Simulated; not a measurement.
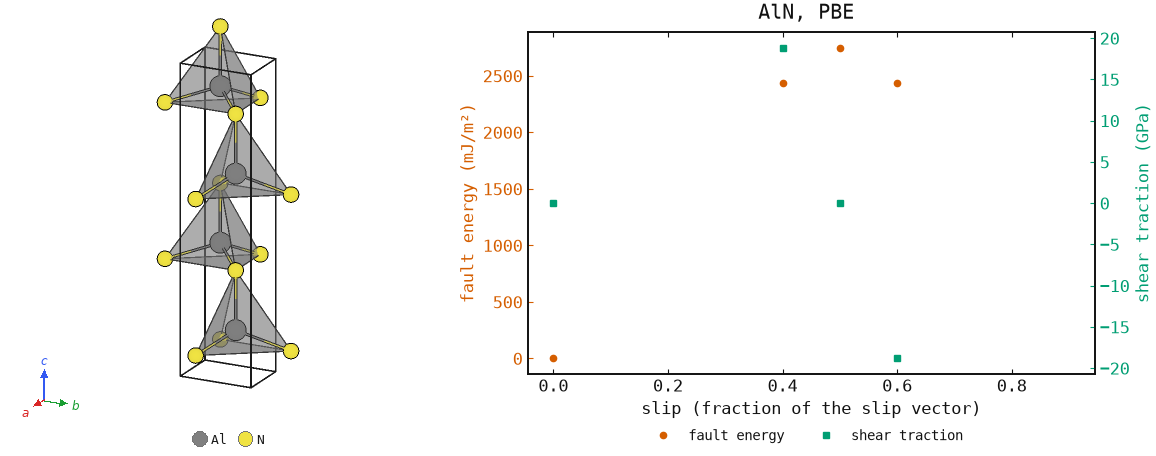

The figure shows the fault energy and shear traction against slip for AlN, space group P6_3mc (No. 186). The cell is drawn beside the plot.

Starting cell:
```xyz
8
Lattice="-3.1302 0.0000 0.0000 -1.5651 -2.7109 0.0000 0.0000 0.0000 10.0360" Properties=species:S:1:pos:R:3 pbc="T T T"
Al   -1.5651   -0.9036    9.0787
Al   -1.5651   -0.9036    4.0607
Al   -3.1302   -1.8072    1.5517
Al   -3.1302   -1.8072    6.5697
N    -1.5651   -0.9036    0.9573
N    -1.5651   -0.9036    5.9753
N    -3.1302   -1.8072    3.4663
N    -3.1302   -1.8072    8.4843
```

How it was computed, with an electronic-structure code: rigid slide of a crystal across a plane by tilting cell vector c, one fault a cell, unrelaxed, by plane-wave density functional theory with PAW datasets, free energies less that of the undisturbed cell; scalar-relativistic. Level: PBE, no spin polarisation.

```
          setting                                       value
      wave cutoff                                      420 eV
           k mesh                                       8×8×3
      occupations                                    Gaussian
   smearing width                                     0.05 eV
          k shift                      (0, 0, 0) (mesh steps)
            start                                     relaxed
height of the cut               0 (fraction of cell vector c)
      slip vector  (1, 0) (multiples of cell vectors a and b)
```

The points at slip 0.6, 0.7, 0.8 and 0.9 follow from computed ones by symmetry.

The points at slip 0.1, 0.2, 0.3, 0.7, 0.8 and 0.9 are left out of the plot. What values does the calculation give there?

```json
{"slip (fraction of the slip vector)": "0.1", "fault energy (mJ/m²)": "213.7", "shear traction (GPa)": "13.54"}
{"slip (fraction of the slip vector)": "0.2", "fault energy (mJ/m²)": "823.8", "shear traction (GPa)": "24.64"}
{"slip (fraction of the slip vector)": "0.3", "fault energy (mJ/m²)": "1673.8", "shear traction (GPa)": "27.85"}
{"slip (fraction of the slip vector)": "0.7", "fault energy (mJ/m²)": "1673.8", "shear traction (GPa)": "-27.85"}
{"slip (fraction of the slip vector)": "0.8", "fault energy (mJ/m²)": "823.8", "shear traction (GPa)": "-24.64"}
{"slip (fraction of the slip vector)": "0.9", "fault energy (mJ/m²)": "213.7", "shear traction (GPa)": "-13.54"}
```

Note: odd k mesh can miss points on the zone edge.

Run times: 6 of the runs behind this (PBE single point; inputs of 8 atoms) took 0.93 to 3.7 s of wall time each (median 3.6 s), on 2 threads of Intel Xeon Platinum 8581C (Emerald Rapids). Launch command: `dft run input.yaml --threads 2 --pin off --max-ram 5120MiB --backend cpu --events-out ev --progress --plain --runs-dir out`. The hosts were shared, and the program was a development build.
